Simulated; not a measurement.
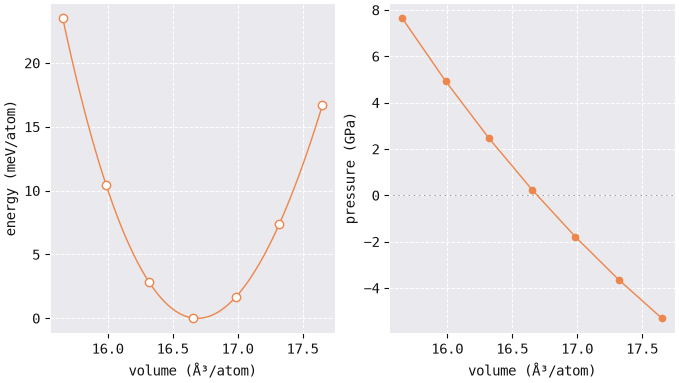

Computed with an electronic-structure code: all-electron LAPW DFT, no spin polarisation; energies at scaled volumes of the given cell, shape and fractions fixed, counted from the fit's minimum, third-order Birch-Murnaghan fit. Level: PBE.

- k mesh: 11×11×6
- occupations: Fermi–Dirac
- smearing width: 0.05 eV
- potentials: all electron LAPW, scalar relativistic
- program settings: basis error eV/atom 0.0005

Cell as given: a = 2.867 Å, b = 2.867 Å, c = 4.678 Å, α = 90.00°, β = 90.00°, γ = 120.00°; 2 atoms.

Caption: Energy and pressure against volume for TiAl, space group P-6m2 (No. 187).

A third-order Birch–Murnaghan fit gives V0 = 16.69 Å³/atom, B0 = 106 GPa and B′ = 3.8. The energy is 23.49 meV/atom at volume 15.65 Å³/atom and 16.68 meV/atom at 17.65 Å³/atom; the lowest computed point is at volume 16.65 Å³/atom (0.03 meV/atom), and no other minimum shows. The pressure falls from 7.64 GPa at volume 15.65 Å³/atom to −5.31 GPa at 17.65 Å³/atom, and changes sign near 16.69 Å³/atom.

Limits of the calculation: the atomic fractions, and in a volume scan the shape, are frozen while scaling, which makes layered, chain and framework solids too stiff.

Run time: the PBE equation of state behind this (2 atoms in its input) took 91 s (wall time) on one thread of Arm Neoverse V2. The host was shared with other jobs. The program was a development build.
